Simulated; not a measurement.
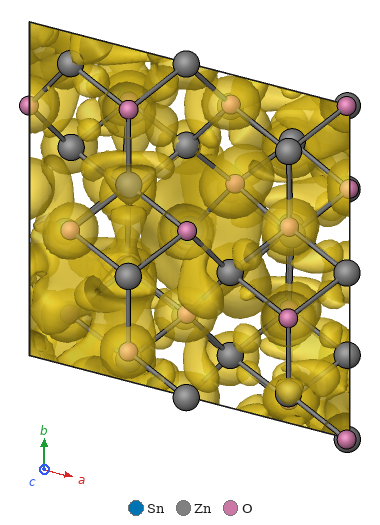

Figure. Sn on a zinc site in ZnO (64-site supercell, relaxed). Density of the Kohn–Sham states between +0.15 and +0.76 eV from the Fermi level (set midway between the highest filled and lowest empty level), scaled to one electron: yellow surface at 0.0015 1/Å³, in the supercell (defect at the centre) seen along the c axis.

Host space group P4_2/mnm; k mesh 2×2×2, Gaussian smearing of 0.05 eV; spin-polarised. The host cell comes from a database of computed structures, not from a measurement. Periodic copies of the defect are only 8.5 Å apart, so its states may overlap. The defect started at one place with small seeded moments; other sites and spin states weren't tried.

Method: DFT PBE, scalar-relativistic, plane waves, PAW.

In a PAW calculation such maps are meaningful between the atoms, not at the nuclei.

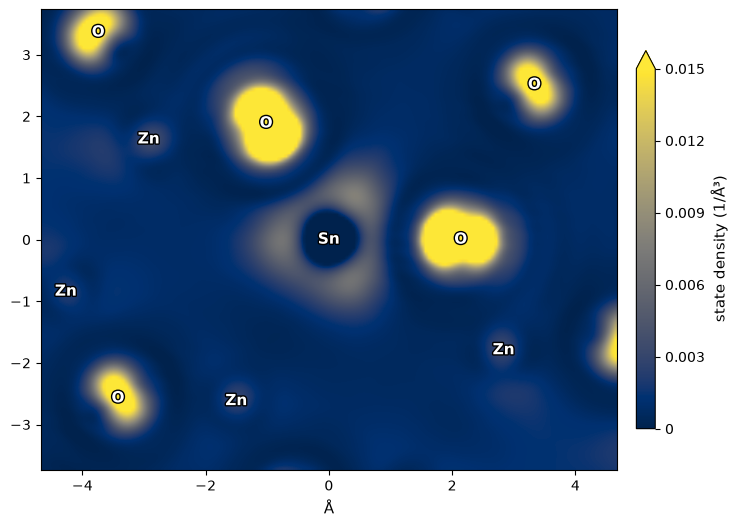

Also shown: a map on a plane through the defect site (centre) and two of its neighbours; periodic copies of the defect may show near the edges.

Describe this state.

Answer. The summed density of these states is spread over much of the cell: about 15 % lies on the five atoms within 2.2 Å of the site, out of 64.
- Shares are sums over atomic cells sized by the Bader volumes.
- Projected on a minimal set of atomic orbitals, a measure other than the cells, its character is Zn 4s (50 %), O 2p (25 %) and O 2s (15 %).
- The window holds 1.5 one-electron states a cell.
- The perfect supercell's gap on this k mesh is 0.8 eV (semilocal functionals narrow gaps, and a coarse mesh can miss the band edges).

Time and hardware: 4 timed runs behind this (inputs of 64 atoms) took 20 s to 5.7 min of wall time each, on 8 threads of Arm Neoverse V2. Launch command: `dft run input.yaml --threads 8 --pin off --max-ram 16384MiB --backend cpu --events-out ev --progress --plain --runs-dir out`. The machines were shared with other jobs. The program was a development build.
